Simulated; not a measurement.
**Geometry relaxation of Ga15CoN16 (charge +1) (part 1 of 4)**

- system: Ga15CoN16 (defect cell, 32 atoms in the cell, total charge +1)
- method: DFT PBE, scalar-relativistic, plane waves, PAW, spin-polarised

The structure derives from a Materials Project entry. It belongs to a series of runs on one base structure; here: Co on a Ga site (a), charge +1, atoms relaxed at the host's cell, started again with a moment of 1 μB. Figures and captions count atoms from 1; the log counts them from 0 in places.

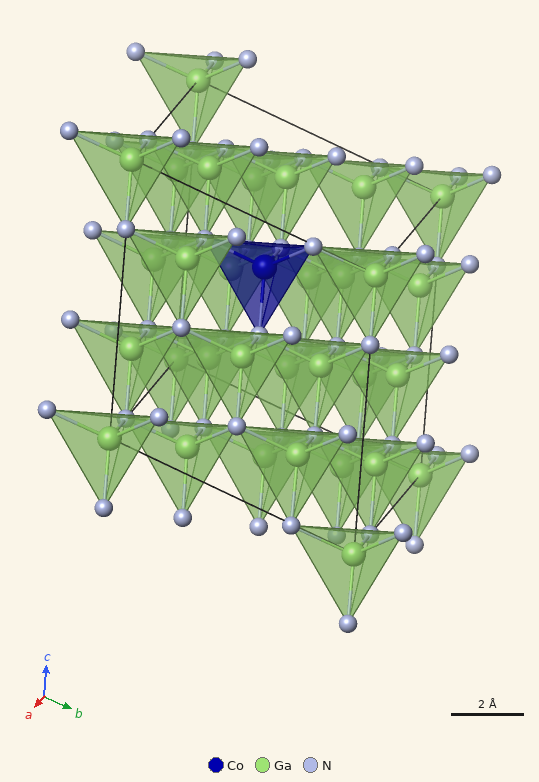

Figure 1. The starting structure (polyhedral view of the cell of the calculation, seen slightly off an axis; polyhedra are completed across the faces of the cell). An atom can appear more than once, as a periodic image.

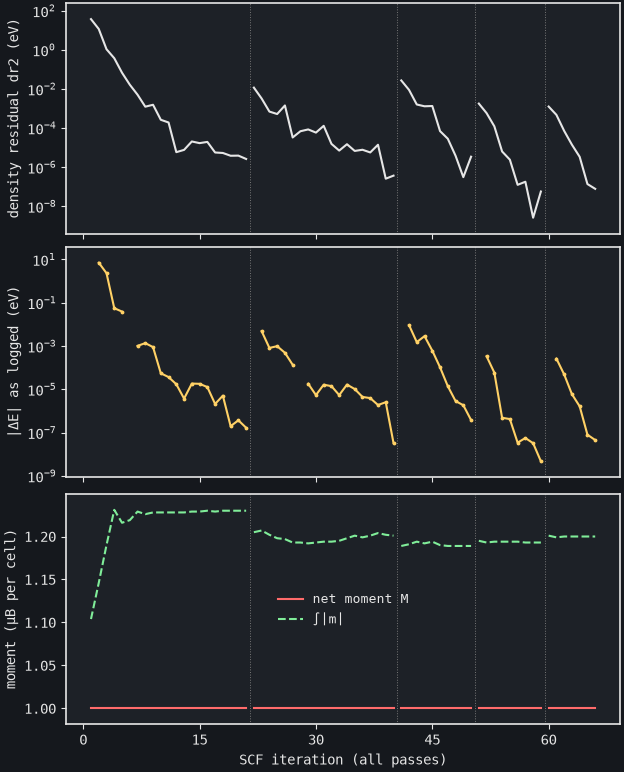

Figure 2. Convergence of the self-consistent field: density residual dr2, size of the energy change and magnetic moment against the SCF iteration. The dotted lines part the SCF passes of the relaxation: geometry steps, rejected trials and re-solves on a re-selected basis. The 5 passes take 7 to 21 iterations each, 66 in all. The net moment stays at 1.0 μB per cell.

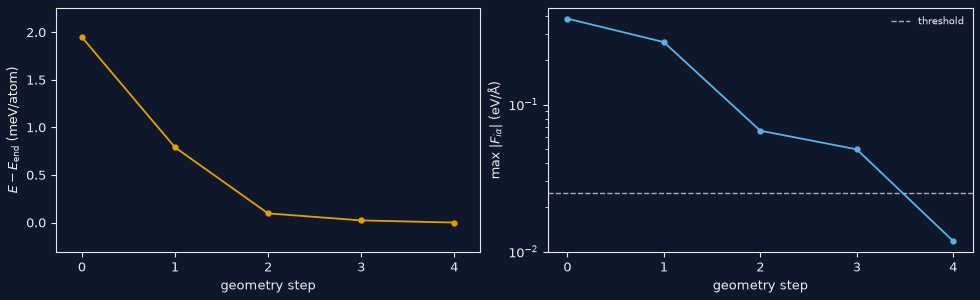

Figure 3. Progress of the relaxation, step by step (the first geometry is step 0 here and step 1 in the log).

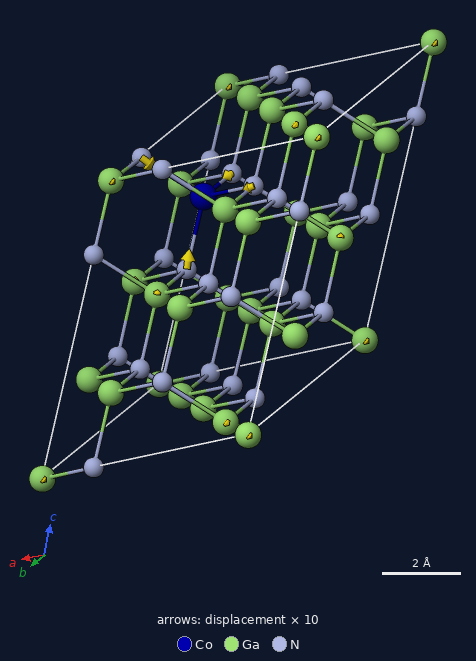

Figure 4. The starting structure with the displacements as yellow arrows, magnified 10 times (ball-and-stick view of the cell of the calculation, seen at an oblique angle). The largest moves, 0.057 Å, are those of N17 and N32. Largest moves by element: N 0.057 Å, Ga 0.014 Å, Co 0.010 Å. The cell doesn't change. Among the contacts that change: Co1–N17 1.924 → 1.873 Å, Co1–N30 1.924 → 1.890 Å, Ga16–N32 2.000 → 2.025 Å, Ga10–N30 2.000 → 2.013 Å. Over 4 geometry steps the energy falls by 1.9 meV per atom. The largest force component goes from 0.38 to 0.012 eV/Å. (Atoms are counted from 1 in the order of the input.)

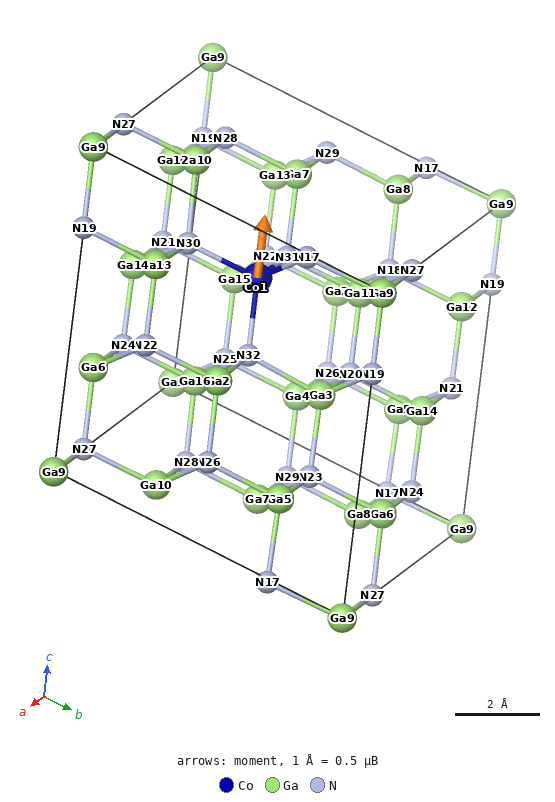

Figure 5. Magnetic moments of the sites as orange arrows (ball-and-stick view of the cell of the calculation, seen slightly off an axis; atoms are numbered from 1 in the order of the input); small moments hardly show. The run is collinear, so the axis drawn is arbitrary. Site moments: Co1 (0.77 μB). They are counted near the atoms and needn't add up to the moment of the cell.

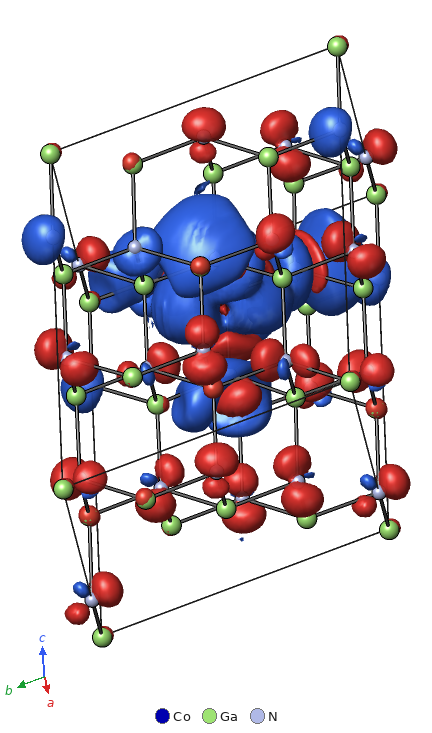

Figure 6. Isosurfaces of the spin density at +0.002 (blue) and −0.002 e/Å³ (red), seen at an oblique angle. Sticks mark near contacts. The outline is the calculation cell. The largest spin moments sit on Co: +0.8 μB in one cell of 32 atoms. The cell of the calculation (32 atoms) carries 1.0 μB net. In a PAW calculation such maps are meaningful between the atoms, not at the nuclei.

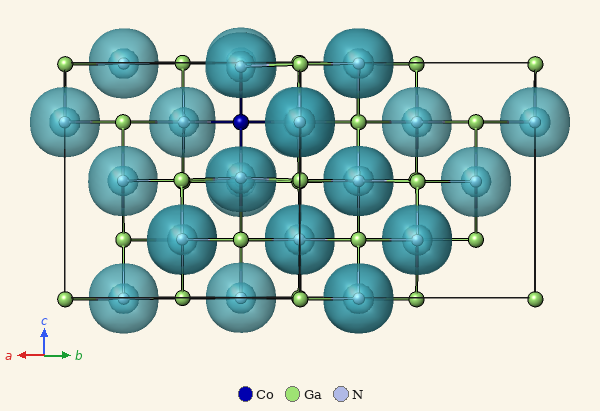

Figure 7. Isosurface of the ELF at 0.65 (cyan), seen along [110]. Only the valence region is drawn (cores and ρ < 0.01 e/Å³ removed). Sticks mark near contacts. The outline is the calculation cell. Profiles from the grid: Co–N (1.87 Å): the ELF is about 0.35 at the midpoint (no shared pair; the contact is polar). Ga–N (1.96 Å): the ELF is about 0.45 at the midpoint.

The input and output of the run follow.

## Input
```yaml
crystal:
  lattice:
    - [-4.5484769843, -4.5484769843, 4.5484769843]
    - [4.5484769843, 4.5484769843, 4.5484769843]
    - [-4.5484769843, 4.5484769843, -4.5484769843]
  atoms:
    - { symbol: Co, position: [0.7488909274, 0.4976941159, 0.7475276476], spin: 1.0 }
    - { symbol: Ga, position: [0.0012670261, 0.4976911774, 0.4989796636] }
    - { symbol: Ga, position: [0.7488878713, 0.7500710584, 0.4989814313] }
    - { symbol: Ga, position: [0.2488906686, 0.4976955011, 0.2475259417] }
    - { symbol: Ga, position: [-0.0025557125, 0.7462502929, 0.2484604705] }
    - { symbol: Ga, position: [0.7488927178, -0.002302223, 0.2475270617] }
    - { symbol: Ga, position: [0.5003493804, 0.49770294, -9.0818e-05] }
    - { symbol: Ga, position: [0.2498088208, 0.7462408025, -0.0039269996] }
    - { symbol: Ga, position: [-0.0025637878, -0.001381476, -0.0039252931] }
    - { symbol: Ga, position: [0.7488972159, 0.2491519266, -0.0001012981] }
    - { symbol: Ga, position: [0.5003446754, 0.7500817355, 0.7475277573] }
    - { symbol: Ga, position: [0.2488897408, -0.0023084719, 0.7475203243] }
    - { symbol: Ga, position: [0.0012784596, 0.2491450615, 0.7475245755] }
    - { symbol: Ga, position: [0.496529578, -0.0032200304, 0.4951565751] }
    - { symbol: Ga, position: [0.2479817017, 0.2453348143, 0.4951598218] }
    - { symbol: Ga, position: [0.4965019873, 0.2453054611, 0.2465856872] }
    - { symbol: "N", position: [-0.0069214365, 0.741882205, -0.0082807835] }
    - { symbol: "N", position: [0.249386027, 0.7475699859, 0.7475258616] }
    - { symbol: "N", position: [-0.0012319478, -0.0018132801, 0.7475260344] }
    - { symbol: "N", position: [0.4990105464, 0.7483083723, 0.4976466729] }
    - { symbol: "N", position: [0.2484016931, -0.0027962564, 0.4969097556] }
    - { symbol: "N", position: [-0.0004917313, 0.2478148963, 0.4976486895] }
    - { symbol: "N", position: [0.7488907316, 0.7475694781, 0.2480297046] }
    - { symbol: "N", position: [0.4982703871, -0.0028038182, 0.2470298401] }
    - { symbol: "N", position: [0.2483930348, 0.247073821, 0.2470288361] }
    - { symbol: "N", position: [-0.001236392, 0.4976929994, 0.2480269528] }
    - { symbol: "N", position: [0.748889342, -0.0018104774, -0.002597182] }
    - { symbol: "N", position: [0.4990154441, 0.2478177427, -0.001856128] }
    - { symbol: "N", position: [0.2493842376, 0.4976919834, -0.0025996327] }
    - { symbol: "N", position: [0.7488937597, 0.2534983626, 0.7475282784] }
    - { symbol: "N", position: [0.5047003314, 0.4976962819, 0.7475309993] }
    - { symbol: "N", position: [0.7488854761, 0.4976882717, 0.5033483598] }
  host:
    lattice:
      - [0.0, 2.2742384922, 2.2742384922]
      - [2.2742384922, 0.0, 2.2742384922]
      - [2.2742384922, 2.2742384922, 0.0]
    atoms:
      - { symbol: Ga, position: [0.0, 0.0, 0.0] }
      - { symbol: "N", position: [0.75, 0.75, 0.75] }
total_charge: 1
basis:
  ecutwfc: 420
  xc_grid: 2
kpoints:
  mp_grid: { grid: [2, 2, 2], shift: [0.5, 0.5, 0.5] }
hamiltonian:
  xc: pbe
scf:
  occupations: { method: gaussian, width: 0.01 }
output:
  forces: true
  stress: false
  eigenvalues: true
  populations: true
  charged_corrections:
    defect_position: [0.75, 0.5, 0.75]
    epsilon: [[10.9988, 0.0, 0.0], [0.0, 10.9988, 0.0], [0.0, 0.0, 10.9988]]
  write_density: true
  write_potential: true
  elf: true
  volumetric_format: npy
magnetization:
  spin_polarized: true
relax:
  adjacent_minimum: "off"
  f_tol: 0.025
  max_steps: 45
```

Launched with:
```bash
dft run input.yaml --threads 4 --pin off --max-ram 10240MiB --backend cpu --events-out ev --progress --plain --runs-dir out
```

## The program's output
```
Warning: the atoms were moved onto the symmetric positions of the space group found under crystal.symmetry.tolerance 1.0e-5 (fractional; no operation is sought that the atoms, as they stand in a round, miss by more than twice it, and no atom is moved by as much as it), and the run uses the moved positions. Before a round's move an operation carried an atom to 7.61e-5 Å from where it should land, the largest such distance. Atom 6 (counting from 0) moved farthest, by 3.81e-5 Å; the longest move in fractions of the cell, of whichever atom, is 0.53 of the tolerance, in 1 round. To run the atoms as typed, lower crystal.symmetry.tolerance until the operations that they miss are no longer found, or set crystal.symmetry.detect: false (a key that needs symmetry detection or time reversal refuses this as the deck is read). The positions used, in the order of the run's atom list: position: [0.7488909203999999, 0.4976941229, 0.7475276476]; position: [0.0012674410000000538, 0.4976911256, 0.49898054745]; position: [0.7488879231, 0.7500706435, 0.49898054745]; position: [0.24889262154999997, 0.4976957107, 0.2475265017]; position: [-0.00255431105000001, 0.7462488914500001, 0.2484604705]; position: [0.7488925082, -0.0023041759499999887, 0.2475265017]; position: [0.5003490522499999, 0.4977016792, -9.605805000002159e-5]; position: [0.24981207114999993, 0.7462401086, -0.003926146350000012]; position: [-0.0025630938999999884, -0.0013847263499999775, -0.003926146349999988]; position: [0.7488984767, 0.24915225474999994, -9.605804999997841e-5]; position: [0.5003432672, 0.7500816988, 0.7475261663999999]; position: [0.24888903319999992, -0.0023077642999999558, 0.7475203243]; position: [0.0012784963000000097, 0.2491464697, 0.7475261663999999]; position: [0.4965305949, -0.003217563100000019, 0.49515819845]; position: [0.24797923439999997, 0.24533379740000005, 0.49515819845]; position: [0.49650212295, 0.24530532545000003, 0.2465856872]; position: [-0.006921216999999994, 0.7418819855000001, -0.0082807835]; position: [0.24938477220000005, 0.7475706203, 0.747525948]; position: [-0.0012325821999999802, -0.0018120252999999772, 0.747525948]; position: [0.4990111201, 0.7483099217500001, 0.4976476812]; position: [0.24840111710000004, -0.0027956804000000197, 0.4969097556]; position: [-0.0004932807499999746, 0.24781432260000005, 0.4976476812]; position: [0.7488902642499999, 0.7475681443, 0.24802832870000002]; position: [0.49827050279999996, -0.0028037904500000294, 0.2470293381]; position: [0.24839300705000006, 0.24707370530000003, 0.2470293381]; position: [-0.0012350582000000003, 0.49769346675, 0.24802832870000002]; position: [0.74888906145, -0.0018115186500000495, -0.002598407349999967]; position: [0.49901499215, 0.24781819464999993, -0.001856128]; position: [0.24938527885000009, 0.49769226395, -0.002598407350000033]; position: [0.74889341955, 0.25350094825, 0.74752963885]; position: [0.50469774575, 0.49769662205000004, 0.74752963885]; position: [0.7488852726499999, 0.49768847515, 0.5033483598];
Warning: at least one further symmetry operation maps every atom of the structure, as the run holds it, onto an atom to within 2.16e-5 (fractional), and is not used: no operation is sought that the atoms, as the run holds them, miss by more than 2.00e-5, twice crystal.symmetry.tolerance (1.0e-5). The run uses 2 unitary operations. The run imposes no operation that its atoms and lattice do not hold. Figures that only the operations left out would make equal are not made equal, and some can differ by far more than the structure misses those operations by: interpolated phonon frequencies and what the tetrahedron methods give by atom among them (crystal.symmetry.tolerance lists what is known). If the more symmetric structure is meant (of a frozen-density pass: in the run whose state it reads), write the positions to more decimals or symmetrise them. If the atoms are displaced on purpose, the operation is rightly left out
Engine: dft, aarch64-unknown-linux-gnu
Pseudopotentials: kind: paw
Pseudopotential: Co, paw, valence charge 17, recommended cutoff 420 eV (normal), Co.paw
Pseudopotential: Ga, paw, valence charge 13, recommended cutoff 420 eV (normal), Ga.paw
Pseudopotential: N, paw, valence charge 5, recommended cutoff 420 eV (normal), N.paw
Functional definition: PBE
  parameter kappa = 0.804
  parameter beta = 0.06672455060314922
  exchange = pbe_x(kappa = kappa, mu = beta*pi^2/3)
  correlation = pbe_c(beta = beta)
Crystal: 32 atoms, lattice volume = 376.407 Å³
Basis set: ecut = 420 eV, 7395 PW (Γ), exchange–correlation on 108×108×108 points (8 copies of the dense FFT grid, shifted against one another)
Bands: 178, of which v1, the nominal top of the filled ones, is band 146 counted from 1 (145 counted from 0)
Symmetry: 2 space group operations
Space group: Cm (ITA 8), of the structure as read, at distance tolerance 7.2e-5 Å
Magnetic group: BNS 8.32 (UNI 39), of the structure as read, at distance tolerance 7.2e-5 Å
k-points: 3 of 8 (time reversal used)
Non-local potential: Co, projectors of the file, l = 0: 3, l = 1: 2, l = 2: 3, l = 3: 1
Non-local potential: Ga, projectors of the file, l = 0: 2, l = 1: 2, l = 2: 3, l = 3: 1
Non-local potential: N, projectors of the file, l = 0: 2, l = 1: 2, l = 2: 1
PAW form: soft (Blöchl's): semilocal exchange-correlation on the pseudo side does not see the compensation charge
PAW one-centre angular grid: Co, 590 points (default); XC on 64 Gauss nodes
PAW one-centre angular grid: Ga, 590 points (default); XC on 64 Gauss nodes
PAW one-centre angular grid: N, 110 points (default); XC on 64 Gauss nodes
Initial density: superposition of atomic densities (chi_scale 0.1, normalization cell, long waves kept (reshape's long-wave potential 0.01 eV rms))
Starting moments: Σ|m| = 1 μB on 1 of 32 sites
Initial wavefunctions: pseudopotential atomic-orbital guess
Functional: x = pbe(κ = 0.804, μ = 0.2195149727645171), c = pbe(β = 0.06672455060314922)
```

Timing: the PBE relaxation behind this (32 atoms in its input) took 4.3 min on 4 threads of Arm Neoverse V1, with a peak memory of 1.7 GiB. The machine was shared, and the program was a development build.
